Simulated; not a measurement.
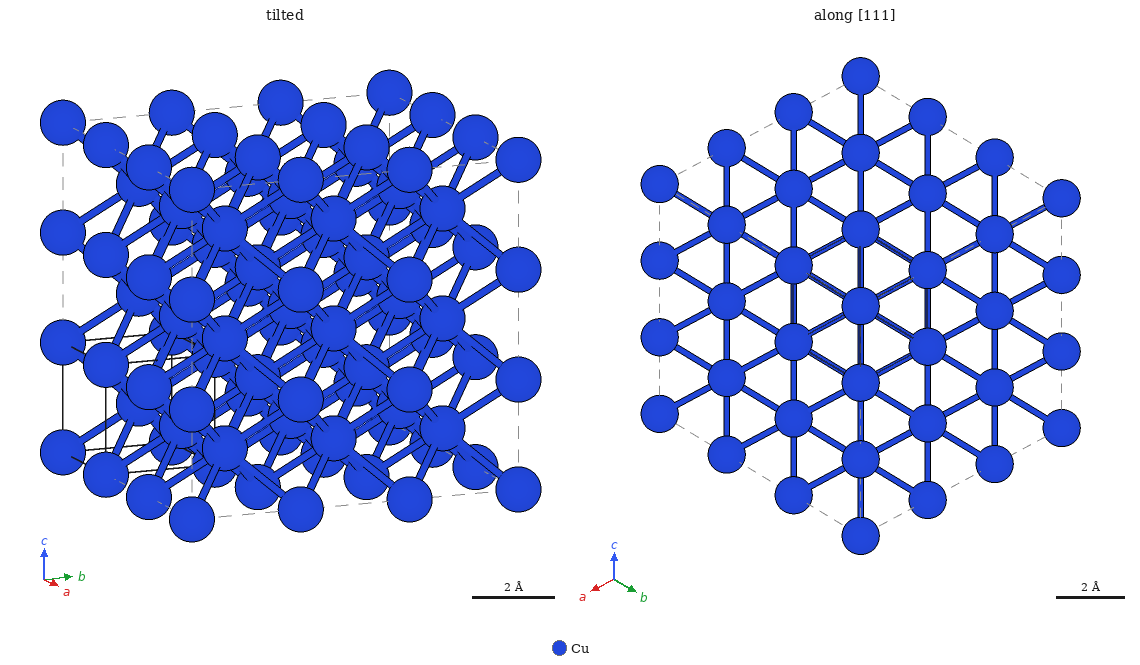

Drawn in the ball-and-stick manner and seen slightly off an axis and along [111]. Solid lines give the drawn cell (a repeat of the simulation cell), repeated here 3×3×3 times. Cell: a = 2.712 Å, b = 2.886 Å, c = 2.752 Å, α = 90.00°, β = 90.00°, γ = 90.00°.

- The element is copper.
- Strictly the space group is Immm (No. 71, within 0.01 Å). It is a distorted form of a body-centred cubic structure, space group Im-3m (No. 229) within 0.25 Å: body-centred cubic (W type).
- The cell holds two atoms.

Origin of the cell: a structure listed in the Materials Project. The cell was then strained or its atoms displaced on purpose. It was run through an electronic-structure code as a DFT input.

At this level of theory the run's own cell isn't at rest (compressed, at 10 GPa), so its distances can differ from those at equilibrium, the more so the softer the solid.

The PBEsol single point behind this took 19 s (wall time) on one thread of Arm Neoverse V1, with a peak memory of 0.57 GiB. The host was shared, so the time is rough. The program was a development build.
